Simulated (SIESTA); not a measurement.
# Sc$_{2}$C: 7 runs along one coordinate

System: Sc$_{2}$C (3 atoms in the cell).
Method: Kohn-Sham DFT of a periodic cell, PBE, PseudoDojo 0.4 standard NC, numerical atomic orbitals, no spin polarisation (SIESTA 5.4.2).

The 7 runs differ only in the geometry, by an even scaling of the cell at fixed fractional positions. The structure derives from a Materials Project entry.

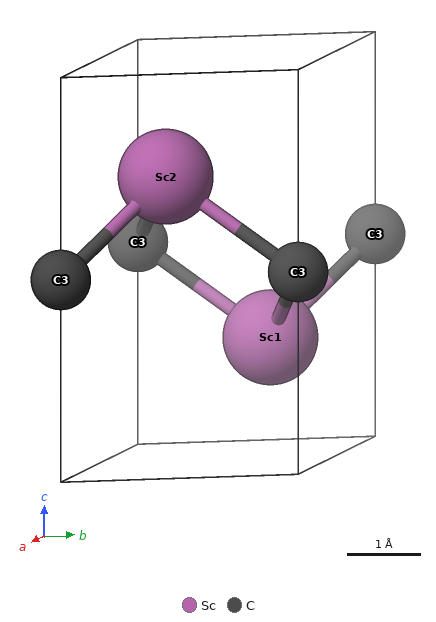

Figure 1. The structure of run 4 (ball-and-stick view of the cell of the calculation, seen slightly off an axis; atoms are numbered from 1 in the order of the input).

### The input of run 4
```
SystemName                      Sc2C
SystemLabel                     Sc2C
NumberOfSpecies                 2
NumberOfAtoms                   3
%block ChemicalSpeciesLabel
  1  21 Sc
  2   6 C
%endblock ChemicalSpeciesLabel
%include structure.fdf

%block kgrid.MonkhorstPack
    9   0   0  0.0
    0   9   0  0.0
    0   0   5  0.0
%endblock kgrid.MonkhorstPack
XC.Functional                   GGA
XC.Authors                      PBE
PAO.BasisSize                   DZP
PAO.EnergyShift                 0.002 Ry
Mesh.Cutoff                     800 Ry
OccupationFunction              FD
ElectronicTemperature           0.05 eV
MaxSCFIterations                120
SCF.MustConverge                false
SCF.Mixer.Method                Pulay
SCF.Mixer.Weight                0.25
SCF.Mixer.History               8
SCF.DM.Tolerance                5.0e-05
SCF.H.Tolerance                 1.0e-03 eV
WriteForces                     true
Charge.Mulliken                 end
Charge.Hirshfeld                end
Charge.Voronoi                  end
SaveRho                         true
SaveElectrostaticPotential      true
```

### File structure.fdf of run 4
```
LatticeConstant                 1.0 Ang
%block LatticeVectors
     3.3328371529     0.0000000000     0.0000000000
    -1.6664185764     2.8863216411     0.0000000000
     0.0000000000     0.0000000000     5.6498681600
%endblock LatticeVectors
AtomicCoordinatesFormat         Fractional
%block AtomicCoordinatesAndAtomicSpecies
     0.3333333333     0.6666666667     0.2824363300  1  Sc
     0.6666666667     0.3333333333     0.7175636700  1  Sc
     0.0000000000     0.0000000000     0.5000000000  2  C
%endblock AtomicCoordinatesAndAtomicSpecies
```

Command:
```bash
siesta Sc2C.fdf > Sc2C.out 2>&1
```

Lattice vectors (Å) and fractional positions of run 4:
```
   3.332837    0.000000    0.000000
  -1.666419    2.886322    0.000000
   0.000000    0.000000    5.649868
Sc  0.333333  0.666667  0.282436
Sc  0.666667  0.333333  0.717564
C   0.000000  0.000000  0.500000
```

Run 3 has the same physical settings and fractional positions; its lattice vectors (Å) are:
```
   3.310468    0.000000    0.000000
  -1.655234    2.866950    0.000000
   0.000000    0.000000    5.611948
```

### Results, with one run withheld

```tsv
run	volume per atom (Å³)	free energy per atom, from the lowest run given (meV)	pressure (GPa)
1	17.030	21.73	6.97
2	17.392	8.99	4.34
3	17.754	?	?
4	18.117	0.00	−0.21
5	18.479	2.78	−2.21
6	18.841	9.83	−3.99
7	19.204	20.66	−5.59
```

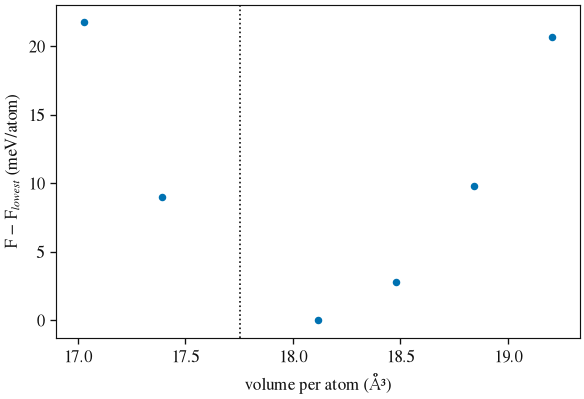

Figure 2. Free energy per atom of the runs given; the dotted line marks run 3.

Estimate the energy of run 3 from the others.

A cubic polynomial in V^(−2/3) (the Birch–Murnaghan form), fitted to the 6 runs given, misses them by at most 0.03 meV per atom. With x = V^(−2/3) − 0.14479 Å⁻², it reads F = 0.082124 − 495.74 x + 6.2774e+05 x² − 80404 x³ (meV per atom). At run 3 it gives 1.91 meV per atom, and the run itself gives 1.92. The slope of the fit gives a pressure −dF/dV of 1.95 GPa there, and the run prints 1.95 GPa. The fit has its minimum at 18.077 Å³ per atom, where V d²F/dV² gives 104 GPa. Cell shape and fractional positions are held, so this is the stiffness under even scaling; the relaxed bulk modulus wasn't computed.

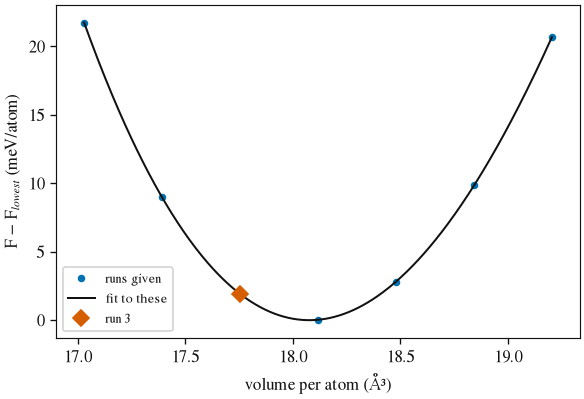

Figure 3. The fit and the withheld run.

### Some lines of the output (run 3)
```
[...]
outcell: Cell volume (Ang**3)        :     53.2627
stepf: Fermi-Dirac step function
siesta: Etot    =     -2785.809483
siesta: FreeEng =     -2785.830889
        iscf     Eharris(eV)        E_KS(eV)     FreeEng(eV)     dDmax    Ef(eV) dHmax(eV)
siesta: E_KS(eV) =            -2798.4914
siesta: E_KS - E_eggbox =     -2798.4914
siesta: Etot    =     -2798.491443
siesta: FreeEng =     -2798.515388
siesta:         Fermi =      -6.956243
siesta: Cell volume =         53.262704 Ang**3
    Orbital volume contribution        =           4.764267 eV
```

Notes: With a small basis of atomic orbitals these values can differ much from converged plane-wave results.

Run times: 7 timed runs behind this (PBE single point; inputs of 3 atoms) took 89 s to 1.7 min of wall time each (median 98 s), on one thread of Arm Neoverse V2. Launch command of the longest: `siesta < Sc2C.fdf > Sc2C.out 2>&1`. The hosts were shared with other jobs.
